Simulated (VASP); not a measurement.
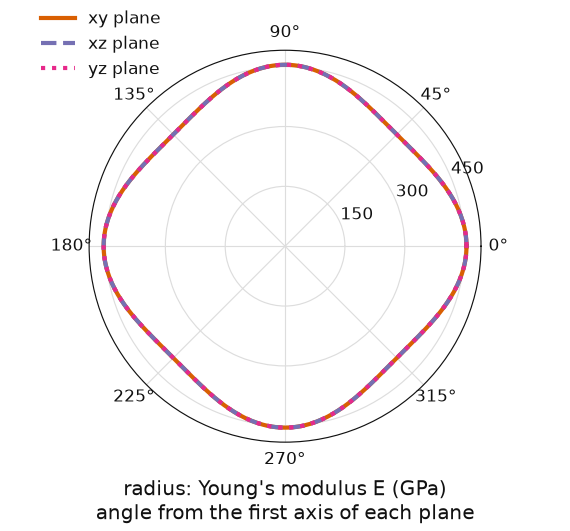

Plotted: Young's modulus as a function of direction in the xy, xz and yz planes.

How it was computed, with VASP 6.6.1: plane-wave DFT, no spin polarisation; elastic constants in Voigt order on the axes of the given cell. Level: PBEsol.

For which of these solids was it computed?
A. ZrC, Fm-3m (No. 225), 12.7 Å³/atom
B. Si, Fd-3m (No. 227), 20.1 Å³/atom
C. BN, P6_3mc (No. 186), 5.9 Å³/atom

A, ZrC: E along x, y, z: 455, 455, 455 GPa. The others give: Si, E along x, y, z: 121, 121, 121 GPa; BN, E along x, y, z: 928, 928, 1050 GPa.

Timing: 3 timed runs behind this needed 3 to 37 min of wall time each, on 1 to 4 MPI ranks of Intel Xeon 6975P-C (Granite Rapids) or Intel Xeon Platinum 8259CL (Skylake/Cascade Lake). Shared hosts.
